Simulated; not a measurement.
```
Cd F
1.0
     5.80914    0.00000    0.00000
     0.00000    3.52715    0.00000
     0.00000    0.00000    6.88893
Cd F
4 8
Cartesian
  4.3376 0.8818 0.7672
  1.4330 0.8818 2.6772
  1.4716 2.6454 6.1217
  4.3761 2.6454 4.2117
  3.7309 0.8818 2.9217
  0.8264 0.8818 0.5227
  2.0782 2.6454 3.9672
  4.9828 2.6454 6.3662
  3.0170 0.8818 5.7515
  0.1125 0.8818 4.5819
  2.7921 2.6454 1.1374
  5.6967 2.6454 2.3070
```

Space group Pnma; a cell that goes back to a database of computed crystals (as listed there, or changed since), not necessarily the ambient phase; started from the database structure prototype, which need not be the ambient phase.

Level of theory: DFT, r2SCAN+rVV10, plane waves, PAW.

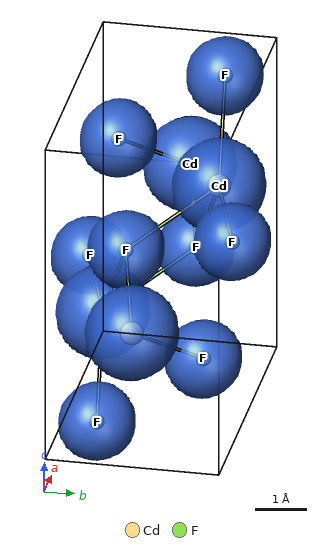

CdF2. Isosurface of the valence electron density at 0.8 e/Å³ (blue), seen at an oblique angle. Sticks mark near contacts.

In a PAW calculation such maps are meaningful between the atoms, not at the nuclei.

Question: Which contacts does the surface bridge?

Answer: At this value the density breaks into separate islands; it holds about 80 % of the electrons treated as valence (semicore included). It bridges none of the near contacts. It is pinched off along the sampled Cd–F (2.24 Å), Cd–F (2.31 Å) and Cd–F (2.37 Å) contacts. On the grid the lowest density along these lines, outside the cores, is 0.36 e/Å³ (Cd–F, 2.24 Å), 0.3 e/Å³ (Cd–F, 2.31 Å) and 0.27 e/Å³ (Cd–F, 2.37 Å).

Question: Does the calculation give a band gap?

Answer: It is gapped, with a Kohn–Sham gap of 3.8 eV on the k-point mesh, an upper bound to the gap of this method.

Time and hardware: the r2SCAN+rVV10 single point behind this (12 atoms in its input) took 33 s of wall time on 4 threads of Arm Neoverse V2, with a peak memory of 1.2 GiB. The command was `dft run input.yaml --threads 4 --pin off --max-ram 4608MiB --backend cpu --events-out ev --progress --plain --runs-dir out`. The host was shared, so the time is rough. The program was a development build.
